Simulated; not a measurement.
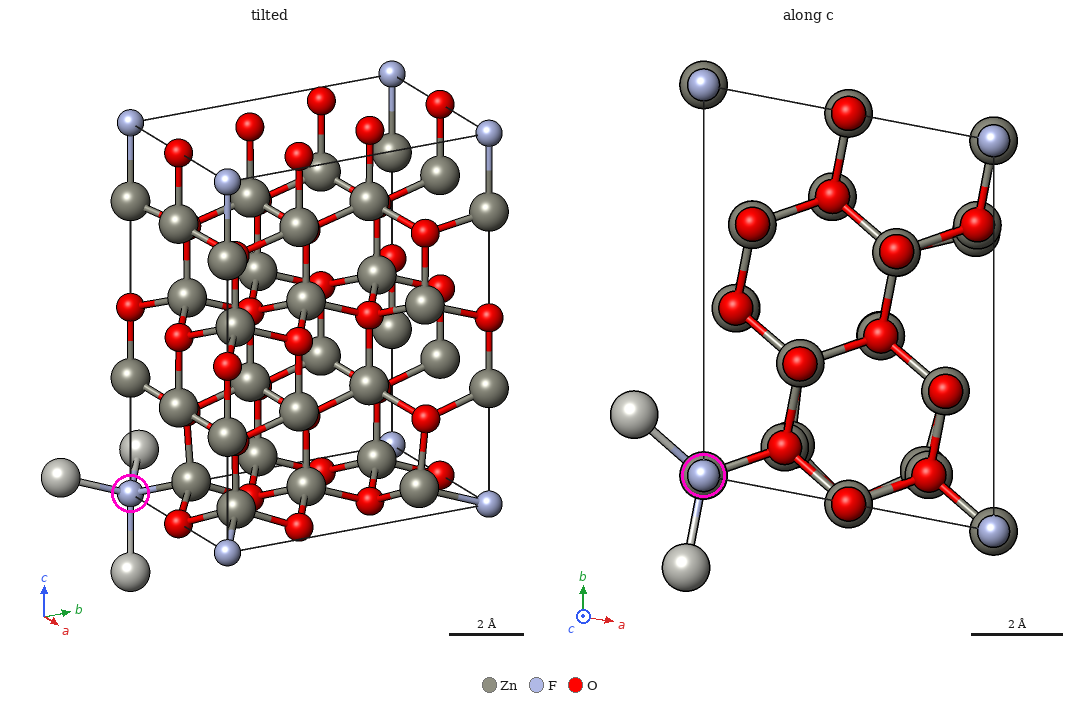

We look at a ball-and-stick model of the crystal slightly off an axis and along the c axis. The cell (the run's own, in a reduced setting) is drawn as a box. The neighbours of the ringed atom that lie outside the box are added in fainter colours.

The composition is Zn₂₄O₂₃F.

Q: How many neighbours does O have, and of what kind?

A: Each O has four Zn in a distorted tetrahedral arrangement at about 1.9 to 2.0 Å.

Q: What element is marked by the ring, and how is it coordinated?

A: It is the only fluorine atom in the cell, bonded to four Zn in a tetrahedral arrangement at about 2.1 to 2.2 Å.

Q: Does the bonding give isolated units, chains, sheets or a framework?

A: The bonds build a three-dimensional framework.

The structure was taken from a measured structure from the Crystallography Open Database, repeated into a supercell with a point defect put in. The atoms were relaxed in a fixed cell with DFT, PBE, plane-wave PAW, scalar-relativistic, frozen cores.

At this level of theory the cell isn't at rest (compressed, at 6 GPa), so its distances can differ from those at equilibrium, the more so the softer the solid.

Run time: the run behind this (48 atoms in its input) took 2.9 min (wall time) on 4 threads of AMD EPYC 9R45 (Zen 5), with a peak memory of 4.9 GiB. Launch command: `dft run input.yaml --threads 4 --pin off --max-ram 8192MiB --backend cpu --events-out ev --progress --plain --runs-dir out`. The host was shared, and the program was a development build.
